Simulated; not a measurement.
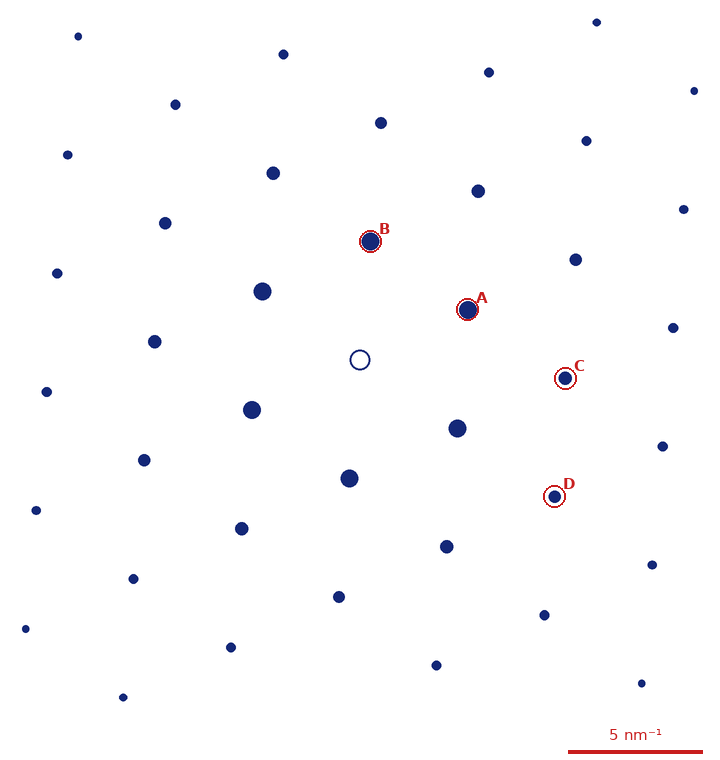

Kinematic zone-axis pattern, calculated for 200 keV electrons with B = 0.8 Å². The zone axis points towards the electron source and the pattern is seen from the source side.

Crystal: W, space group Im-3m (No. 229), a = 3.169 Å. Structure: coordinates from a relaxation with the program, DFT, PAW plane waves, r2scan.

Spot A is indexed -1 0 1 and spot B 0 -1 1.

**What are the indices of the remaining marked spots?**

C = 2A − B = -2 1 1 (d = 1.294 Å). D = 2A − 2B = -2 2 0 (d = 1.120 Å).

**Give [uvw].**

The cross product of A and B is parallel to [111]; every spot obeys hu + kv + lw = 0.

Run time: the run behind this took 8.8 s of wall time on 2 threads of Intel Xeon Platinum 8375C (Ice Lake), with a peak memory of 0.45 GiB. The host was shared, and the program was a development build.
